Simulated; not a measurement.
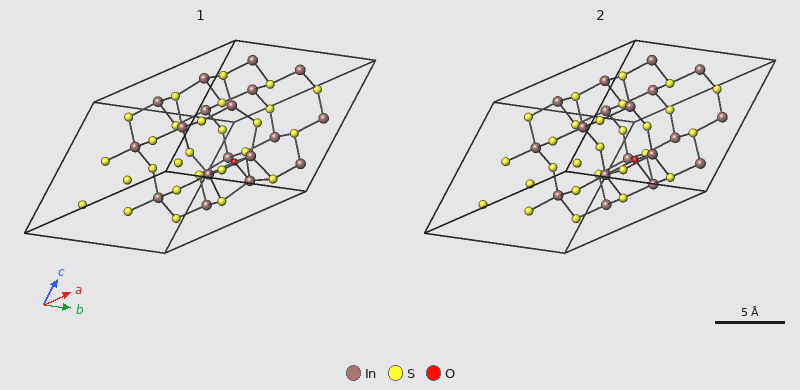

Two geometries of a defect cell of composition In$_{18}$S$_{27}$O, drawn at one scale. One is the start of a relaxation, the other its converged end. The picture is a ball-and-stick view of the cell of the calculation (origin shifted), seen from a free direction.

The calculation used DFT PBE, scalar-relativistic, plane waves, PAW. Settings: plane-wave cutoff 420 eV; k-point mesh 2 × 2 × 2; occupations gaussian; smearing width 0.01 eV; no spin polarisation; atoms relaxed in a fixed cell; force threshold 0.025 eV/Å; at most 45 steps.

Which of the two is the end point?

Structure 1 is the relaxed one. Case: O interstitial, charge +0, atoms relaxed at the host's cell. Over 10 geometry steps the energy falls by 1.742 eV per cell of the calculation. The largest force component goes from 0.98 to 0.0094 eV/Å. The largest moves, 0.88 Å, are those of S atoms. By element the largest moves are S 0.88 Å, In 0.50 Å, O 0.31 Å. The lattice vectors keep their values. Some distances before and after: In–O 2.613 → 2.186 Å, In–O 2.543 → 2.136 Å, In–S 2.541 → 2.725 Å, In–S 2.417 → 2.560 Å. Among the angles between lasting bonds that change: S–In–O 67.7° → 95.1°, S–In–S 113.2° → 88.1°, In–S–In 109.9° → 86.1°. The run took about 50 core-minutes on a shared host.
